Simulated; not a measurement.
Consider ZrSnTe.

Input

```
crystal:
  lattice:
    - [4.1038691332, 0.0, 0.0]
    - [0.0, 4.1038691332, 0.0]
    - [0.0, 0.0, 8.8001201026]
  atoms:
    - { symbol: Zr, position: [0.5, 0.0, 0.2643106202] }
    - { symbol: Zr, position: [0.0, 0.5, 0.7356893798] }
    - { symbol: Sn, position: [0.0, 0.0, 0.0] }
    - { symbol: Sn, position: [0.5, 0.5, 0.0] }
    - { symbol: Te, position: [0.5, 0.0, 0.6189642821] }
    - { symbol: Te, position: [0.0, 0.5, 0.3810357179] }
basis:
  ecutwfc: 420
kpoints:
  mp_grid: { grid: [10, 10, 4] }
  band_path:
    path:
      - [[0.0, 0.0, 0.0], [0.0, 0.5, 0.0], [0.5, 0.5, 0.0], [0.0, 0.0, 0.0], [0.0, 0.0, 0.5], [0.0, 0.5, 0.5], [0.5, 0.5, 0.5], [0.0, 0.0, 0.5]]
      - [[0.0, 0.5, 0.0], [0.0, 0.5, 0.5]]
      - [[0.5, 0.5, 0.0], [0.5, 0.5, 0.5]]
    npoints: 14
hamiltonian:
  xc: pbe
scf:
  occupations: { method: gaussian, width: 0.1 }
  n_extra_bands: 15
output:
  forces: true
  stress: true
  eigenvalues: true
  populations: true
  dos: { projected: true, de: 0.02, nscf_kmesh: { grid: [12, 12, 5] } }
  bader: true
  write_density: true
  write_potential: true
  elf: true
  volumetric_format: npy
```

Run with:

```sh
dft run input.yaml --threads 1 --pin off --max-ram 2560MiB --backend cpu --events-out ev --progress --plain --runs-dir out
```

Below, planes, directions and counts refer to the conventional cell (a = 4.10 Å, b = 4.10 Å, c = 8.80 Å, α = 90.00°, β = 90.00°, γ = 90.00°).

Space group P4/nmm; a structure taken from a database or generated by program, which may or may not match a known phase.

Level of theory: DFT PBE, scalar-relativistic, plane waves, PAW.

### What will maps of the valence pseudo-density and electron localisation function show?

Zr–Te (3.12 Å): the density is about 0.25 e/Å³ at the midpoint; the ELF peaks at about 0.80 in the valence shell of Te, 1.3 Å from its nucleus, and is about 0.60 at the midpoint.
Bader's partition of the density gives Zr +1.39, Sn −0.48 and Te −0.91 e.

### Does the calculation give a band gap?

It is gapless in this calculation (a metal or semimetal).

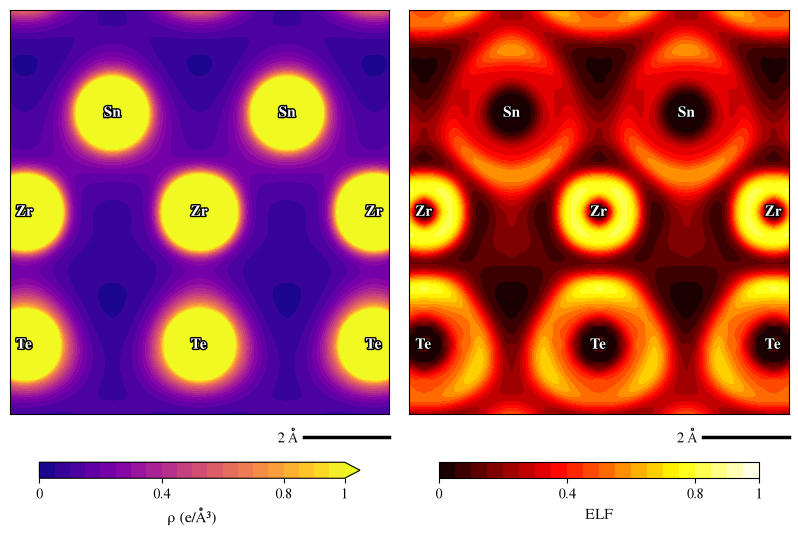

Computed valence pseudo-density and electron localisation function on the (010) plane of the conventional cell, in this order. 

Core electrons are frozen (PAW), and the valence fields are smoothed inside the atomic spheres.

Cost: the PBE single point behind this (6 atoms in its input) took 2.5 min (wall time) on one thread of Arm Neoverse V1, with a peak memory of 0.89 GiB. The host was shared, so the time is rough. The program was a development build.
